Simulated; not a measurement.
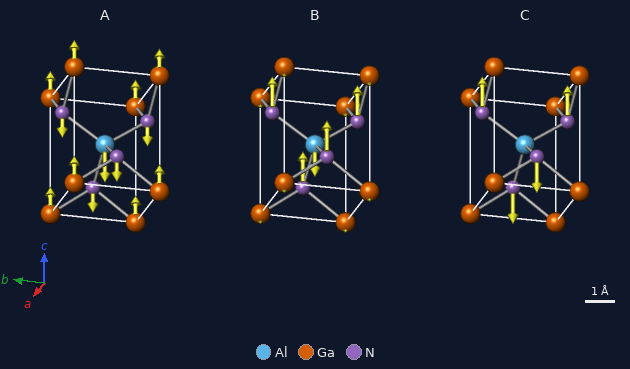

Modes of crystalline AlGaN2 relaxed at 22 GPa, space group P-4m2 (No. 115), at the zone centre. The yellow arrows give the relative displacements of the atoms. Style: ball-and-stick. Shown: the cell of the calculation, from a free direction.

Level of theory: DFT PBE, scalar-relativistic, plane waves, PAW.

Frequencies are those without the non-analytic (LO–TO) term.

Q: Give the symmetry species and the selection rules of each.

A: A is B₂, infrared- and Raman-active by symmetry (472 cm⁻¹). B is B₂, infrared- and Raman-active by symmetry (682 cm⁻¹). C is A₁, Raman-active by symmetry (755 cm⁻¹).

Run time: the PBE phonon run behind this took 1.7 min (wall time) on one thread of Intel Xeon Platinum 8375C (Ice Lake), with a peak memory of 0.92 GiB. The host was shared, and the program was a development build.
